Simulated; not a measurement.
**Single-point calculation of PtSeS**

PtSeS (P3m1, 3 atoms in the cell), computed with DFT, PBE, dispersion d3bj, plane waves, PAW, no spin polarisation.

The structure derives from a Materials Project entry. Figures and captions count atoms from 1; the log counts them from 0 in places.

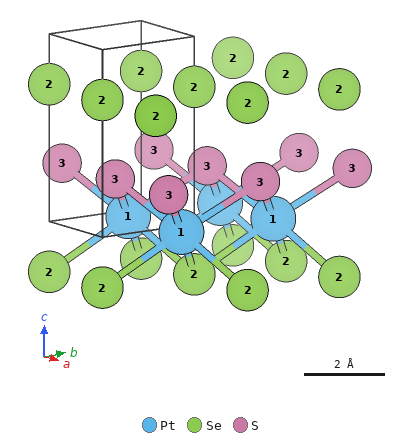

The input geometry (ball-and-stick view of the cell of the calculation, repeated 2 × 2 × 1, seen slightly off an axis; bonded neighbours outside the cell are drawn too; atoms are numbered from 1 in the order of the input).

**The input**
```yaml
crystal:
  lattice:
    - [3.6759968101, 0.0, 0.0]
    - [-1.8379984051, 3.1835066218, 0.0]
    - [0.0, 0.0, 4.7285922131]
  atoms:
    - { symbol: Pt, position: [0.3333333333, 0.6666666667, 0.0092114319] }
    - { symbol: Se, position: [0.0, 0.0, 0.7316502669] }
    - { symbol: S, position: [0.6666666667, 0.3333333333, 0.2591383012] }
basis:
  ecutwfc: 420
kpoints:
  mp_grid: { grid: [12, 12, 6] }
hamiltonian:
  xc: pbe
  dispersion: d3bj
scf:
  occupations: { method: gaussian, width: 0.02 }
output:
  forces: true
  eigenvalues: true
  stress: true
accuracy: low
```

Command:
```bash
dft run input.yaml --threads 2 --pin off --max-ram 5120MiB --backend cpu --events-out ev --progress --plain --runs-dir out
```

**The program's output**
```
Engine: dft, x86_64-unknown-linux-gnu
Pseudopotentials: kind: paw
Pseudopotential: Pt, paw, valence charge 18, recommended cutoff 420 eV (normal), Pt.paw
Pseudopotential: Se, paw, valence charge 16, recommended cutoff 420 eV (normal), Se.paw
Pseudopotential: S, paw, valence charge 6, recommended cutoff 420 eV (normal), S.paw
Functional definition: PBE
  parameter kappa = 0.804
  parameter beta = 0.06672455060314922
  exchange = pbe_x(kappa = kappa, mu = beta*pi^2/3)
  correlation = pbe_c(beta = beta)
Crystal: 3 atoms, lattice volume = 55.337 Å³
Basis set: ecut = 420 eV, 1059 PW (Γ), exchange–correlation on 50×50×64 points (8 copies of the dense FFT grid, shifted against one another)
Bands: 24, of which v1, the nominal top of the filled ones, is band 20 counted from 1 (19 counted from 0)
Symmetry: 6 space group operations
Space group: P3m1 (ITA 156), of the structure as read, at distance tolerance 3.8e-5 Å
k-points: 100 of 864 (time reversal used)
Non-local potential: Pt, projectors of the file, l = 0: 3, l = 1: 2, l = 2: 2, l = 3: 1
Non-local potential: Se, projectors of the file, l = 0: 2, l = 1: 2, l = 2: 3, l = 3: 1
Non-local potential: S, projectors of the file, l = 0: 2, l = 1: 2, l = 2: 2
PAW form: soft (Blöchl's): semilocal exchange-correlation on the pseudo side does not see the compensation charge
PAW one-centre angular grid: Pt, 590 points (default); XC on 64 Gauss nodes
PAW one-centre angular grid: Se, 590 points (default); XC on 64 Gauss nodes
PAW one-centre angular grid: S, 110 points (default); XC on 64 Gauss nodes
Initial density: superposition of atomic densities (neutral atoms: chi_scale 0, normalization atom), corrected by the library's trained network
Initial wavefunctions: pseudopotential atomic-orbital guess
Functional: x = pbe(κ = 0.804, μ = 0.2195149727645171), c = pbe(β = 0.06672455060314922)
SCF iter   1: F=—  HF=-18896.571617 eV  |F-HF|=—  |Δ(HF+E_count)|=         —  Δρ=3.93e-3  dr2=8.77e-3  ethr=1.77e-3  ⟨swp⟩=5.9  Hψ=10419  notcnv=0
preconditioner: auto → Resta (q_TF=auto, 2.585 Å⁻¹)  ε∞=7.2  [insulator: Δε(μ)=0.073 eV  Ē_g=9.409 eV  σ=0.020 eV  W_gap=0.66  n_scr=20 (ndim 8)  ℏωp=23.4 eV  f_vac=0.010  D(μ)=0.23/eV (n_scr^D=0)  ε∞_Penn≈7.2]
SCF iter   2: F=—  HF=-18896.571212 eV  |F-HF|=—  |Δ(HF+E_count)|=   4.05e-4  Δρ=1.46e-3  dr2=9.14e-4  ethr=2.19e-5  ⟨swp⟩=2.0  Hψ=4580  notcnv=0  defer=1
SCF iter   3: F=—  HF=-18896.571317 eV  |F-HF|=—  |Δ(HF+E_count)|=   1.05e-4  Δρ=8.18e-4  dr2=2.48e-4  ethr=2.29e-6  ⟨swp⟩=1.1  Hψ=2552  notcnv=0  defer=1
SCF iter   4: F=—  HF=-18896.571373 eV  |F-HF|=—  |Δ(HF+E_count)|=   5.63e-5  Δρ=1.38e-4  dr2=1.20e-5  ethr=6.19e-7  ⟨swp⟩=2.0  Hψ=3531  notcnv=0  defer=1
SCF iter   5: F=—  HF=-18896.571391 eV  |F-HF|=—  |Δ(HF+E_count)|=   1.78e-5  Δρ=3.90e-5  dr2=1.29e-6  ethr=3.01e-8  ⟨swp⟩=2.1  Hψ=3779  notcnv=0  defer=1
SCF iter   6: F=—  HF=-18896.571391 eV  |F-HF|=—  |Δ(HF+E_count)|=   1.26e-7  Δρ=1.55e-5  dr2=1.39e-7  ethr=3.22e-9  ⟨swp⟩=2.0  Hψ=3994  notcnv=0  defer=1
SCF iter   7: F=-18896.571391 eV  HF=-18896.571391 eV  |F-HF|=1.40e-8  |Δ(HF+E_count)|=   8.21e-8  Δρ=4.61e-6  dr2=1.46e-8  ethr=2.50e-10  ⟨swp⟩=4.6  Hψ=8836  notcnv=0
SCF 1 converged in 7 iterations: F = -18896.571391 eV  dr2 = 1.46e-8
  greatest PAW one-centre occupation: 1.000 electrons in one spin orbital (limit 2), on the Pt atom at site 0 (counted from 0), in its partial waves of l = 0
```

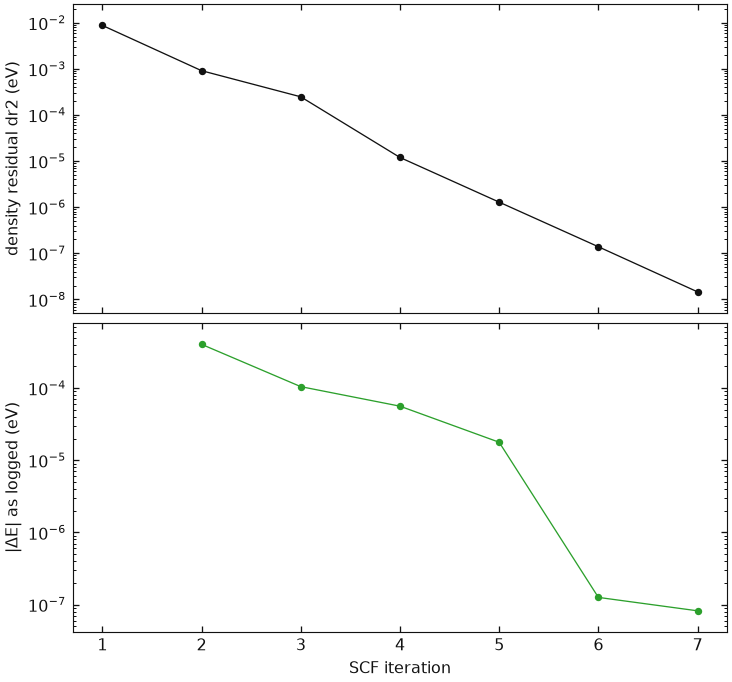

Convergence of the self-consistent field: density residual dr2 and size of the energy change against the SCF iteration. The residual falls at every step.

```
SCF converged after 7 iterations
Free energy (F): -18896.571391 eV
Harris-Foulkes:  -18896.571391 eV  (|F-HF|=1.40e-8)
Internal energy: -18896.571334 eV  (E = F + TS)
E sigma→0 (E₀):  -18896.571362 eV
Entropy (-TS):   -0.000057 eV (-0.019 meV/atom)
Fermi energy:    13.226217 eV
--- Per-component energies (eV) ---
  E_band       = -613.493647
  E_kinetic    = 862.806296
  E_local      = -4806.485104  (includes V_loc(G=0)·N_el)
  E_nonlocal   = -367.232061
  E_hartree    = 2131.236078
  E_xc         = -463.613958
  E_vxc        = -489.259933  (∫ρ·V_xc dr)
  E_paw        = -11966.045220  (= ΣΔE_a)
  E_vpaw       = -75.792234  (= ΣTr[D̂ρ^β])
  E_aug_tail   = -0.000386  (compensation charges beyond the density's cutoff)
  E_ewald      = -4285.816513
  E_disp       = -1.420466  (pairwise vdW)
  E_smearing   = -0.000057  (= −TS)
  E_closure    = 0.000000  (closes the sum)
  Σ components = -18896.571391   (vs F -18896.571391, Δ=0.00e0)
--- Forces (eV/Å), atoms counted from 1 ---
  atom   1  Pt    -0.00000000     0.00000000     0.00021079
  atom   2  Se     0.00000000     0.00000000     0.00028708
  atom   3  S     -0.00000000     0.00000000    -0.00048144
  max |Σ_I F_I| component: 1.64e-5 eV/Å
--- Stress (GPa, compression-positive) ---
        0.011673       0.000000      -0.000000
        0.000000       0.011673       0.000000
       -0.000000       0.000000      -0.014354
  P = ⅓ Tr σ = 0.0030 GPa (0.030 kbar)
--- Band table (eV; the first three rows and the last of 100) ---
  k-point 0: bands = ["-86.4099", "-40.6488", "-40.6488", "-40.5553", "-35.4969", "-35.4969", "-35.4779", "-35.4779", "-35.4703", "-2.6402", "0.6610", "5.8171", "6.5579", "6.5579", "9.1854", "9.1854", "10.6853", "11.9149", "11.9149", "13.6403", "14.2907", "14.2907", "16.5974", "17.7671"]
  k-point 1: bands = ["-86.4099", "-40.6488", "-40.6488", "-40.5553", "-35.4969", "-35.4969", "-35.4779", "-35.4779", "-35.4703", "-2.5048", "0.3079", "6.2731", "6.5795", "6.5795", "9.1682", "9.1682", "10.6491", "11.7282", "11.7282", "13.0044", "14.5922", "14.5922", "16.9298", "18.3592"]
  k-point 2: bands = ["-86.4099", "-40.6488", "-40.6488", "-40.5554", "-35.4969", "-35.4969", "-35.4779", "-35.4779", "-35.4703", "-2.1273", "-0.4319", "6.6238", "6.6238", "7.2727", "9.1378", "9.1378", "10.4400", "11.4151", "11.4151", "11.9628", "15.1848", "15.1848", "17.7476", "19.3658"]
  k-point 99: bands = ["-86.4097", "-40.6585", "-40.6575", "-40.5540", "-35.4969", "-35.4964", "-35.4783", "-35.4775", "-35.4700", "-0.5500", "-0.2861", "6.4411", "6.5490", "6.9983", "8.5903", "8.5953", "8.8150", "9.5887", "10.5903", "10.7301", "15.1249", "15.5915", "19.5810", "20.8311"]
```

**Results in brief**

| quantity | value |
| --- | --- |
| outcome | converged |
| space group (tolerance 0.01 Å) | P3m1 (156) |
| electrons treated | 40 |
| free energy | −18896.5714 eV |
| Fermi energy | 13.226 eV |
| gap on the k-point mesh | none (metallic) |
| pressure | 0.00 GPa |
| largest force (length of the vector) | under 0.001 eV/Å |
| hardware | 2 threads of AMD EPYC (Zen 4), 16 GiB of memory available, shared host |
| wall time | 2.9 s (CPU time 5.6 s) |
| peak memory | 0.5 GiB |

Settings chosen away from the usual ones: accuracy set to low. These settings are looser than, or depart from, a standard set-up, so the numbers are not reference values for this system. The input asks for low accuracy. Spin–orbit coupling is left out, which matters for Pt.
